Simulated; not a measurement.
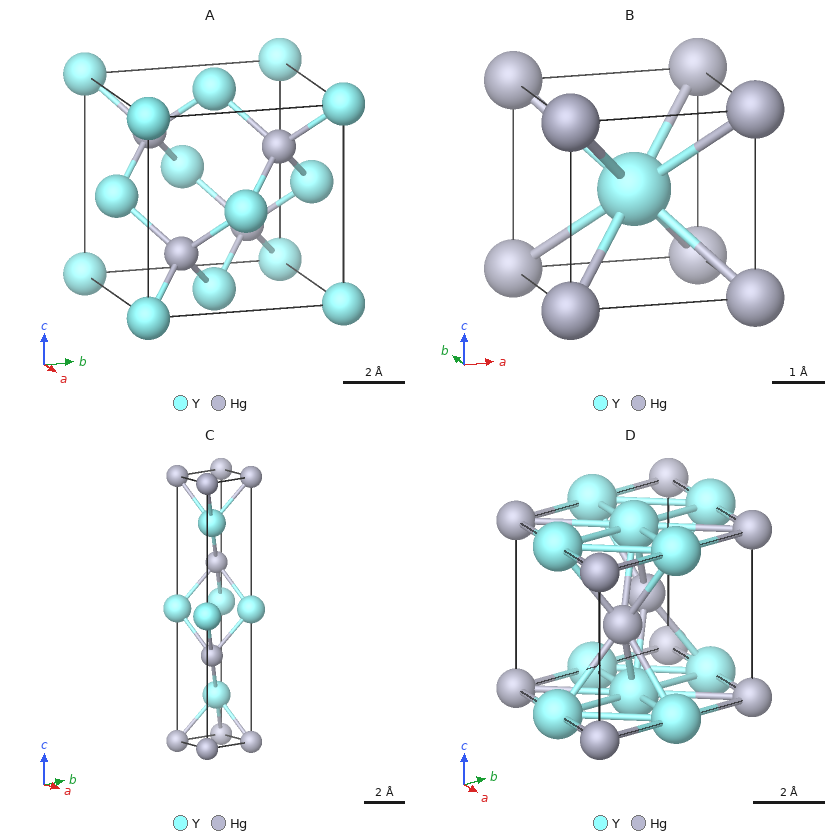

Four structures of YHg, each relaxed to rest (conventional cells in solid outline, small ones repeated, each panel with its own scale). Method: DFT PBE, scalar-relativistic, plane waves, PAW, without spin polarisation.

**Give the type and space group of each panel.**

A: zinc blende (sphalerite type), F-43m; B: caesium chloride (CsCl, B2) type, Pm-3m; C: 6 atoms a cell on a rhombohedral (trigonal R) lattice, R-3m; D: 6 atoms a cell on a primitive hexagonal lattice, P6/mmm.

**Rank them by energy, lowest first.**

B, then C (+134 meV/atom), D (+401 meV/atom) and A (+827 meV/atom), energies at zero smearing.

**Collect the results in a table.**

| panel | structure | E − E(lowest) (meV/atom) | volume (Å³/atom) | gap (eV) |
| --- | --- | --- | --- | --- |
| B | Pm-3m | 0 | 25.9 | metal |
| C | R-3m | 134 | 28.2 | metal |
| D | P6/mmm | 401 | 32.8 | metal |
| A | F-43m | 827 | 38.5 | metal |

Some of these may be structure types tried for this composition rather than known phases, and the most stable form need not be among them. Gaps are taken on the k-mesh, the band path or extra points of each run.

Run times: 4 timed runs behind this (PBE cell relaxation; inputs of 2 to 6 atoms) needed 23 to 60 s of wall time each, on one thread of Intel Xeon 6975P-C (Granite Rapids), where recorded. Some hosts were shared with other jobs. The program was a development build.
